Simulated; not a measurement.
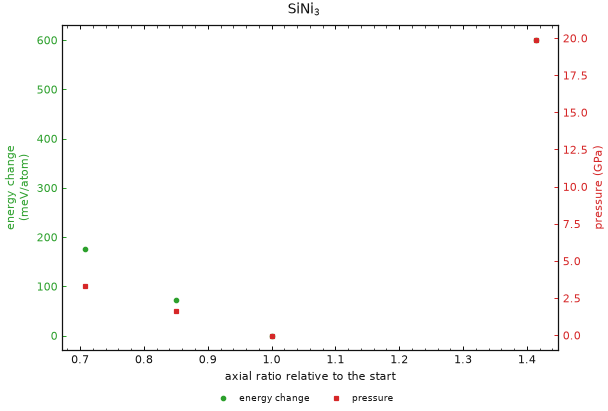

The figure shows the energy change and pressure against relative axial ratio for SiNi₃, space group Pm-3m (No. 221).

Starting cell:
```xyz
4
Lattice="3.4612 0.0000 0.0000 0.0000 3.4612 0.0000 0.0000 0.0000 3.4612" Properties=species:S:1:pos:R:3 pbc="T T T"
Si    0.0000    0.0000    0.0000
Ni    0.0000    1.7306    1.7306
Ni    1.7306    0.0000    1.7306
Ni    1.7306    1.7306    0.0000
```

How it was computed, with an electronic-structure code: deformation of a crystal at fixed volume, lengths along the axis scaled against those across it, fractional coordinates fixed, by plane-wave density functional theory with PAW datasets, free energies less that of the undisturbed cell, pressure positive in compression; scalar-relativistic. Level: PBEsol, no spin polarisation.

| setting | value |
| --- | --- |
| wave cutoff | 420 eV |
| k mesh | 16×16×16 |
| occupations | Gaussian |
| smearing width | 0.15 eV |
| k shift | (0, 0, 0) (mesh steps) |
| start | relaxed |
| path | tetragonal |
| axis direction | (0, 0, 1) (Cartesian unit vector) |

The point at relative axial ratio 1.200 is left out of the plot. What does the calculation give there?

| axial ratio relative to the start | energy change (meV/atom) | pressure (GPa) |
| --- | --- | --- |
| 1.200 | 157 | 4.5 |

Caveats: no spin polarisation, a magnetic state may lie lower.

Time and hardware: 5 of the runs behind this (PBEsol single point; inputs of 4 atoms) took 15 to 47 s of wall time each (median 31 s), on one thread of Intel Xeon Platinum 8259CL (Skylake/Cascade Lake). Launch command: `dft run input.yaml --threads 1 --pin off --max-ram 2560MiB --backend cpu --events-out ev --progress --plain --runs-dir out`. The hosts were shared, and the program was a development build.
